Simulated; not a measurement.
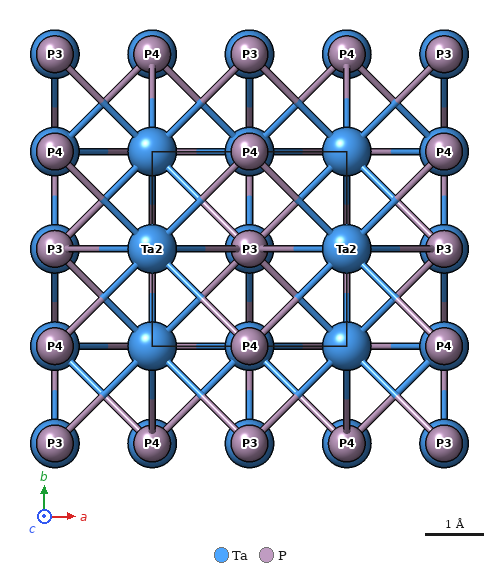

Crystalline TaP (a generated structure, set up in I4_1md) (coarse preliminary run), before the relaxation. Style: ball-and-stick. Shown: the conventional cell (2 times the calculation's cell), along the c axis. Lengths and directions refer to the drawn axes.

Case: Nb → Ta on all its sites, cell and atoms relaxed.

Method: DFT PBEsol, scalar-relativistic, plane waves, PAW.

The input:
```yaml
crystal:
  lattice:
    - [-1.6849032606, 1.6849032606, 5.7294514461]
    - [1.6849032606, -1.6849032606, 5.7294514461]
    - [1.6849032606, 1.6849032606, -5.7294514461]
  atoms:
    - { symbol: Ta, position: [0.7501874488, 0.7501874488, 0.0] }
    - { symbol: Ta, position: [0.5001874488, 1.0001874488, 0.5] }
    - { symbol: P, position: [0.3324411262, 0.3324411262, 0.0] }
    - { symbol: P, position: [0.0824411262, 0.5824411262, 0.5] }
basis:
  ecutwfc: 420
kpoints:
  mp_grid: { grid: [8, 8, 8] }
hamiltonian:
  xc: pbesol
scf:
  occupations: { method: gaussian, width: 0.1 }
output:
  forces: true
  stress: true
  eigenvalues: true
relax:
  adjacent_minimum: "off"
  f_tol: 0.05
  max_steps: 60
  cell: { stress_tol: 0.5 }
```

Command:
```bash
dft run input.yaml --threads 1 --pin off --max-ram 2560MiB --backend cpu --events-out ev --progress --plain --runs-dir out
```

### What does the optimiser find from here?

The atoms keep their places relative to the cell (all moves are under 0.005 Å). Cell: a = b 3.370 → 3.308 Å (−1.8 %), c 11.459 → 11.292 Å (−1.5 %). Volume −5.0 %. Some distances before and after: Ta1–Ta1 3.370 → 3.308 Å, Ta1–Ta2 3.323 → 3.272 Å, Ta1–P4 2.556 → 2.511 Å, Ta1–P3 2.562 → 2.519 Å. The space group stays I4_1md (No. 109). Over 3 accepted moves (4 points after the start) the energy falls by 0.112 eV per cell of the calculation. Largest force component: 0.072 eV/Å at the start, 0.0079 eV/Å at the end. The pressure goes from −10.32 to −0.03 GPa. The SCF was repeated once at an unchanged geometry on a basis and grid sized afresh for the cell, which shifted the energy by 0.8 meV per cell of the calculation at most. The run took 38 s on 1 thread of Arm Neoverse V2, on a shared host, peak memory 0.39 GiB.

History of the run:

| step | E − E(0), meV/atom | largest force component, eV/Å | pressure, GPa | volume, Å³/atom | note |
| --- | --- | --- | --- | --- | --- |
| 0 | 0.00 | 0.0718 | -10.32 | 16.265 |  |
| 1 | -7.64 | 0.0408 | 10.52 | 14.792 |  |
| 2 | -27.96 | 0.0060 | -0.81 | 15.509 |  |
| 3 | -28.15 | 0.0079 | -0.01 | 15.449 |  |
| 4 | -27.95 | 0.0079 | -0.03 | 15.449 | same geometry, new basis |

The end point in the same view:

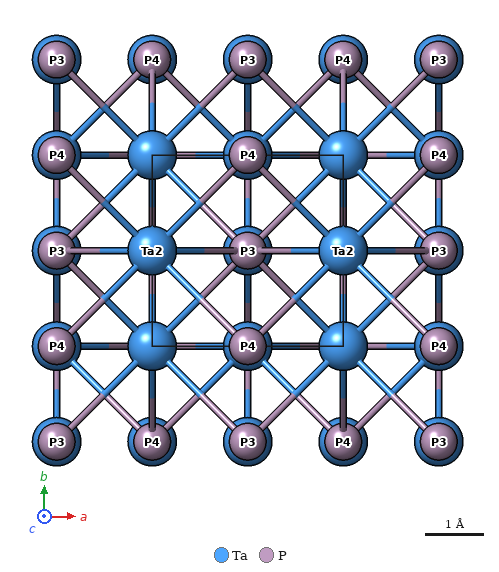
